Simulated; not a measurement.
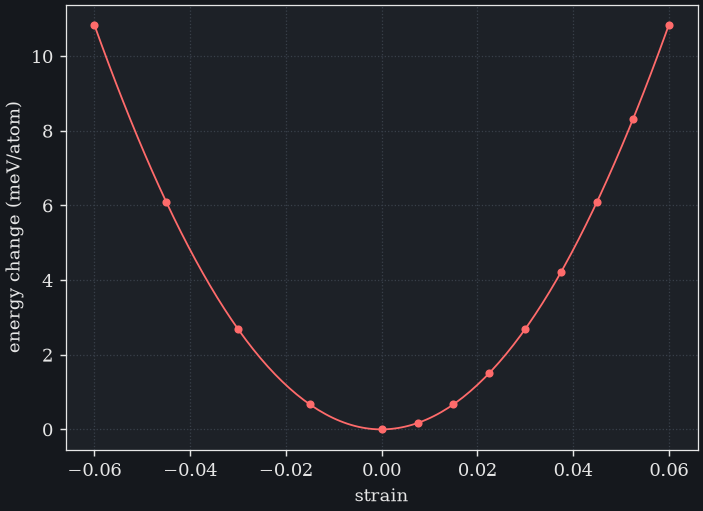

The picture above shows the energy change against strain.

Method: homogeneous strain of a crystal along one Voigt pattern with engineering shear, fractional coordinates fixed, by plane-wave density functional theory with PAW datasets, free energies less that of the undisturbed cell, pressure positive in compression; scalar-relativistic. Level: PBE, no spin polarisation.

**For which of these solids was it computed?**
A. ZrB, Fm-3m (No. 225), 12.6 Å³/atom, strain pattern [0, 0, 0, 0, 1, 0]
B. Rh, Fm-3m (No. 225), 13.8 Å³/atom, strain pattern [1, 0, 0, 0, 0, 0]
C. GaP, F-43m (No. 216), 20.2 Å³/atom, strain pattern [0, 1, 0, 0, 0, 0]
D. TaN, Fm-3m (No. 225), 10.8 Å³/atom, strain pattern [0, 1, 0, 0, 0, 0]

A, ZrB: energy change from 0.00 meV/atom to 10.84 meV/atom. The others give: Rh, energy change from −3.11 meV/atom to 53.61 meV/atom; GaP, energy change from −2.82 meV/atom to 51.45 meV/atom; TaN, energy change from 0 meV/atom to 1007 meV/atom.

For GaP, limits of the calculation: reference crystal is not relaxed.

For Rh, limits of the calculation: reference crystal is not relaxed.

For ZrB, limits of the calculation: reference crystal is not relaxed.

Cost: 37 of the runs behind this (PBE single point) took 1.9 to 15 s of wall time each (median 5.2 s), on one thread of various AMD EPYC, Arm Neoverse and Intel Xeon processors. Launch command: `dft run input.yaml --threads 1 --pin off --max-ram 2560MiB --backend cpu --events-out ev --progress --plain --runs-dir out`. The hosts were shared, and the program was a development build.
